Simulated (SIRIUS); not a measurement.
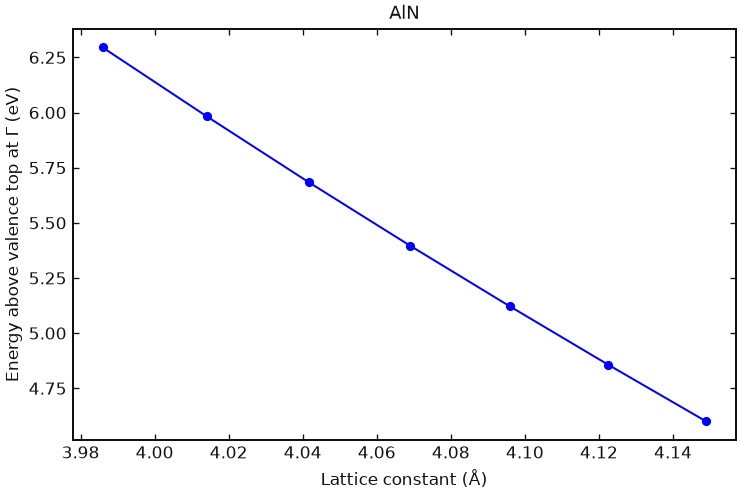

Lowest conduction level at Γ, counted from the valence-band top at Γ.

System: rocksalt AlN, space group Fm-3m (No. 225), 2 atoms in the primitive cell. The cell is scaled uniformly. SIRIUS 7.12.0; PBEsol, all-electron FP-LAPW, no spin polarisation, no spin-orbit coupling, 11×11×11 k mesh.

Q: How does this level move from a = 3.986 Å to a = 4.149 Å?

A: Γ falls by 1.70 eV.

Q: What is the deformation potential dE/d ln V?

A: A straight line against ln V has a slope of −14.1 eV at Γ.

The values:
```csv
cell,Γ (eV)
a = 3.986 Å,6.29
a = 4.014 Å,5.98
a = 4.042 Å,5.68
a = 4.069 Å,5.40
a = 4.096 Å,5.12
a = 4.123 Å,4.86
a = 4.149 Å,4.60
```

The smallest gap over all k points computed is 5.10, 4.89, 4.69, 4.50, 4.32, 4.14 and 3.97 eV in turn; it lies up to 1.20 eV under the lowest value plotted. LDA, GGA and most meta-GGA functionals understate gaps. The usual form of AlN is wurtzite. A mesh with an odd division misses points of the zone boundary, where a smaller gap can lie.

Timing: 7 timed runs behind this (PBEsol equation of state; inputs of 2 atoms) took 73 to 81 s of wall time each (median 76 s), on one thread of Intel Xeon Platinum 8175M (Skylake/Cascade Lake). The hosts were shared with other jobs.
